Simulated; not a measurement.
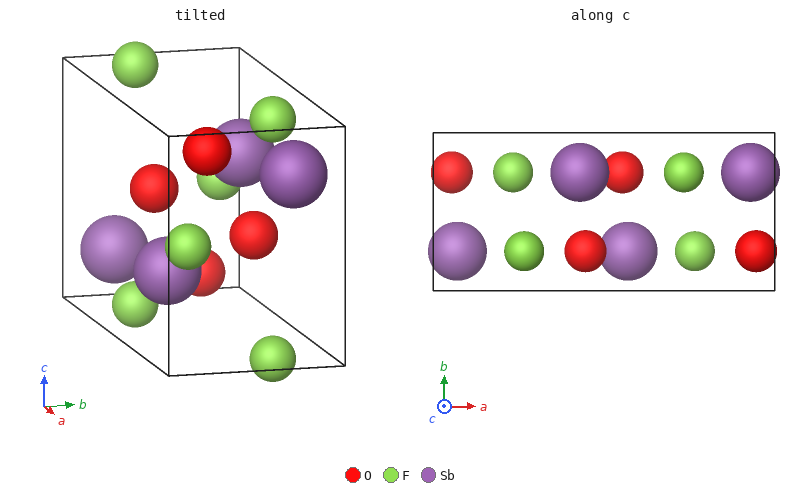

The crystal in a spheres-only representation, seen slightly off an axis and along the c axis. The wireframe shows the conventional unit cell. Cell: a = 8.89 Å, b = 4.11 Å, c = 5.49 Å, α = 90.00°, β = 90.00°, γ = 90.00°.

The geometry is that of a structure as deposited in the Crystallography Open Database, scaled to 100.6 % of the listed volume, without relaxation. It was the input of a calculation with the program.

> State composition, symmetry and coordination.

The structure is one of SbOF. The symmetry is that of Pnma (No. 62), on a primitive orthorhombic lattice. Content of the cell: 4 Sb, 4 O, 4 F (Z = 4). O is coordinated by three Sb at about 2.0 to 2.2 Å. Around each F lies one Sb at about 2.0 Å. Sb bonds to three O and one F (about 2.0 to 2.2 Å to O, 2.0 Å to F).

Computational set-up: DFT, PAW plane waves, PBE, cutoff 420 eV, 3×6×5 k-mesh, Gaussian smearing of 0.24 eV, no spin polarisation.

> What is the electronic character?

An insulator at this level, with a gap of 3.30 eV on the k-mesh.

> What charge does Bader's analysis assign to each element?

Sb +1.99 e; O -1.24 e; F -0.75 e.

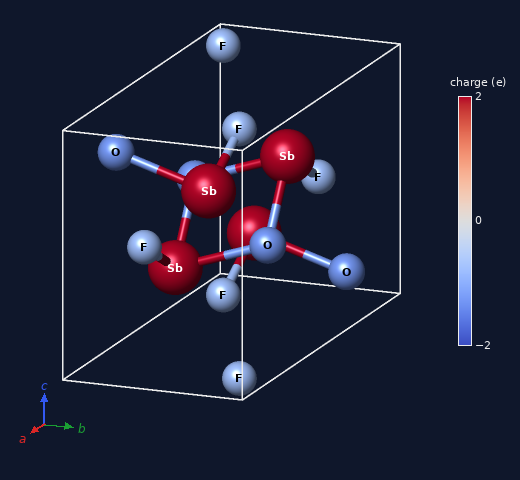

The atoms coloured by those charges. The run's cell of 12 atoms is drawn.

> Is the structure relaxed at this level of theory?

No. The largest force is 0.80 eV/Å, on Sb. The pressure is 5.0 GPa, so the cell would expand.

Run time: the run behind this (12 atoms in its input) took 1.9 min (wall time) on one thread (processor not recorded). The program was a development build.
